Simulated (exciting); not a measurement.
## TlS: 7 runs along one coordinate

System: TlS (2 atoms in the cell).
Method: Kohn-Sham DFT of a periodic cell, PBEsol, all-electron LAPW+lo, shipped species files, no spin polarisation (exciting sodium).

The 7 runs differ only in the geometry, by an even scaling of the cell at fixed fractional positions. The structure derives from a Materials Project entry.

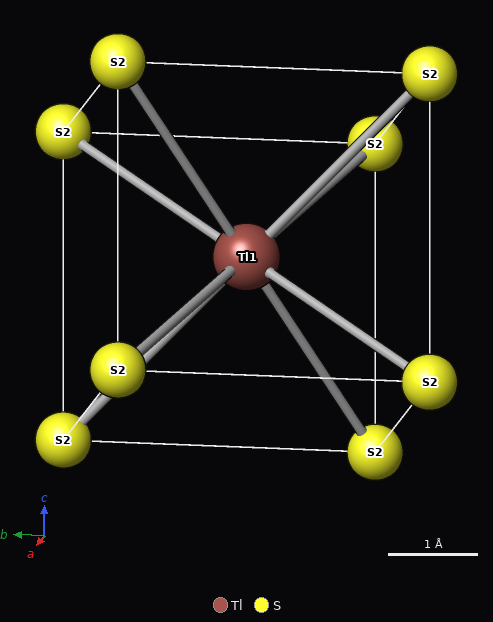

Figure 1. The structure of run 4 (ball-and-stick view of the cell of the calculation, seen at an oblique angle; atoms are numbered from 1 in the order of the input). An atom can appear more than once, as a periodic image.

**Input of run 4**
```
<input>
  <title>TlS</title>
  <structure speciespath="./" tshift="false">
    <crystal scale="1">
      <basevect>6.794765394119 0.000000000000 0.000000000000</basevect>
      <basevect>0.000000000000 6.794765394119 0.000000000000</basevect>
      <basevect>0.000000000000 0.000000000000 6.794765394119</basevect>
    </crystal>
    <species speciesfile="Tl.xml" rmt="2.3">
      <atom coord="0.500000000000 0.500000000000 0.500000000000"/>
    </species>
    <species speciesfile="S.xml" rmt="1.9">
      <atom coord="0.000000000000 0.000000000000 0.000000000000"/>
    </species>
  </structure>
  <groundstate do="fromscratch" ngridk="7 7 7" rgkmax="7.5" gmaxvr="14" lmaxapw="10" lmaxmat="10" lmaxvr="8" xctype="GGA_PBE_SOL" stype="Fermi Dirac" swidth="0.00183747" nempty="10" ValenceRelativity="iora*" epsengy="1e-05" epspot="1e-05" maxscl="60" tforce="true" outputlevel="normal"/>
  <properties>
    <chargedensityplot>
      <plot3d>
        <box grid="18 18 18">
          <origin coord="0 0 0"/>
          <point coord="1 0 0"/>
          <point coord="0 1 0"/>
          <point coord="0 0 1"/>
        </box>
      </plot3d>
    </chargedensityplot>
    <elfplot>
      <plot3d>
        <box grid="18 18 18">
          <origin coord="0 0 0"/>
          <point coord="1 0 0"/>
          <point coord="0 1 0"/>
          <point coord="0 0 1"/>
        </box>
      </plot3d>
    </elfplot>
    <exccplot>
      <plot3d>
        <box grid="18 18 18">
          <origin coord="0 0 0"/>
          <point coord="1 0 0"/>
          <point coord="0 1 0"/>
          <point coord="0 0 1"/>
        </box>
      </plot3d>
    </exccplot>
  </properties>
</input>
```

Command:
```bash
OMP_NUM_THREADS=1 exciting_smp
```

Lattice vectors (Å) and fractional positions of run 4:
```
   3.595635    0.000000    0.000000
   0.000000    3.595635    0.000000
   0.000000    0.000000    3.595635
Tl  0.500000  0.500000  0.500000
S   0.000000  0.000000  0.000000
```

Run 3 has the same physical settings and fractional positions; its lattice vectors (Å) are:
```
   3.571502    0.000000    0.000000
   0.000000    3.571502    0.000000
   0.000000    0.000000    3.571502
```

**Results, with one run withheld**

```tsv
run	volume per atom (Å³)	free energy per atom, from the lowest run given (meV)
1	21.849	0.00
2	22.314	3.18
3	22.778	?
4	23.243	18.54
5	23.708	29.81
6	24.173	42.91
7	24.638	58.24
```

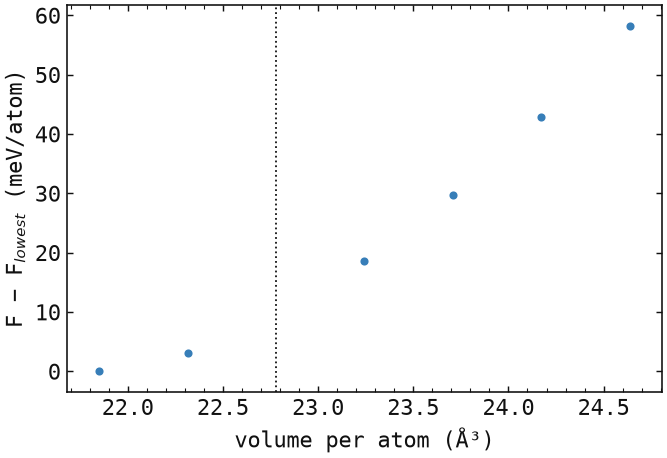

Figure 2. Free energy per atom of the runs given; the dotted line marks run 3.

Fit the runs given and predict run 3.

A cubic polynomial in V^(−2/3) (the Birch–Murnaghan form), fitted to the 6 runs given, misses them by at most 0.15 meV per atom. With x = V^(−2/3) − 0.12263 Å⁻², it reads F = 19.435 − 6351.8 x + 4.9622e+05 x² + 1.861e+06 x³ (meV per atom). At run 3 it gives 9.54 meV per atom, and the run itself gives 9.94. The fit has no minimum inside this range.

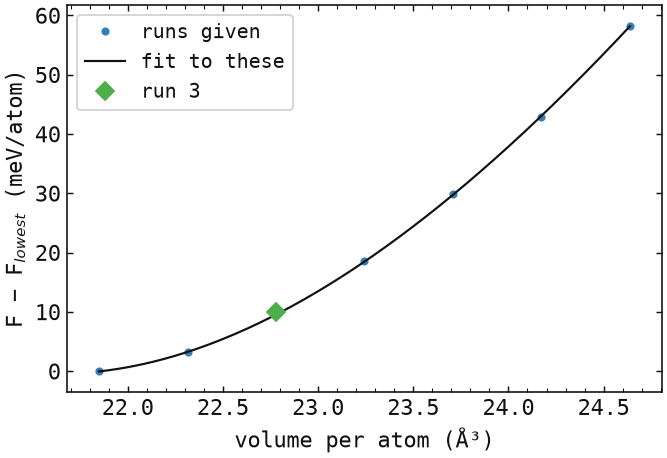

Figure 3. The fit and the withheld run.

**Some lines of the output (run 3)**
```
[...]
 DOS at Fermi energy (states/Ha/cell)       :        38.91673969
 Absolute change in total energy   (target) :  0.871175E-04  ( 0.100000E-04)
 Total energy                               :    -20681.64566495
 Fermi energy                               :         0.21260782
 DOS at Fermi energy (states/Ha/cell)       :        38.91668187
 Absolute change in total energy   (target) :  0.532236E-04  ( 0.100000E-04)
 Total energy                               :    -20681.64566237
 DOS at Fermi energy (states/Ha/cell)       :        38.91678759
 Absolute change in total energy   (target) :  0.258514E-05  ( 0.100000E-04)
 Total energy                               :    -20681.64566028
 DOS at Fermi energy (states/Ha/cell)       :        38.91670873
 Absolute change in total energy   (target) :  0.208743E-05  ( 0.100000E-04)
 Total energy                               :    -20681.64566243
 DOS at Fermi energy (states/Ha/cell)       :        38.91673508
```

Notes: Spin–orbit coupling is left out, which matters for Tl. The cell holds an odd number of electrons but the run has no spin polarisation.

Wall time of the runs with 2 atoms in the input: PBEsol equation of state (6 runs), 54 to 60 s each; PBEsol single point, 69 s. They ran on one thread of Arm Neoverse V1. Each time covers all that its run computed. The hosts were shared with other jobs.
